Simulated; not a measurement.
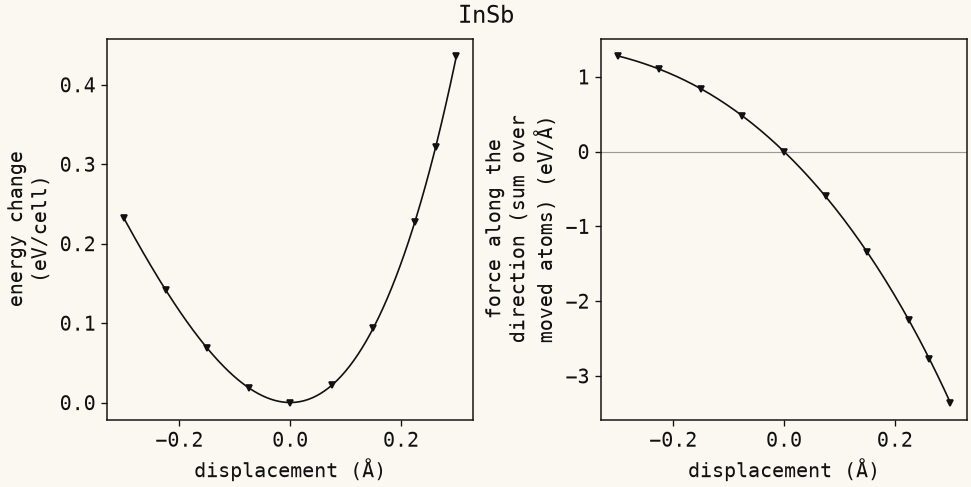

The figure shows the energy change and force along the direction (sum over moved atoms) against displacement for InSb, space group F-43m (No. 216).

The given structure:
```yaml
crystal:
  lattice:
    - [0.00000, 3.23910, 3.23910]
    - [3.23910, 0.00000, 3.23910]
    - [3.23910, 3.23910, 0.00000]
  atoms:
    - { symbol: In, position: [0.00000, 0.00000, 0.00000] }
    - { symbol: Sb, position: [0.75000, 0.75000, 0.75000] }
```

Method: all atoms of one element of a crystal moved along a line, all else fixed, by plane-wave density functional theory with PAW datasets, free energies less that of the undisturbed cell; scalar-relativistic. Level: PBE, no spin polarisation.

```tsv
setting	value
wave cutoff	420 eV
k mesh	12×12×12
occupations	Gaussian
smearing width	0.15 eV
k shift	(0, 0, 0) (mesh steps)
start	as given
moved element	Sb
direction	(0.5774, 0.5774, 0.5774) (Cartesian unit vector)
```

> Is the given structure stable along this path?

Yes: the energy rises on both sides of the starting structure, which is therefore a minimum along this path.

> Read off the course of the force along the direction (sum over moved atoms).

It falls from 1.28 eV/Å at displacement −0.3000 Å to −3.36 eV/Å at 0.3000 Å, and changes sign near 0.000 Å.

Keep in mind: reference crystal is not relaxed.

Cost: 10 of the runs behind this (PBE single point; inputs of 2 atoms) took 20 to 59 s of wall time each (median 40 s), on one thread of Intel Xeon at 2.5 GHz (Skylake/Cascade Lake). Launch command: `dft run input.yaml --threads 1 --pin off --max-ram 2560MiB --backend cpu --events-out ev --progress --plain --runs-dir out`. The hosts were shared with other jobs. The program was a development build.
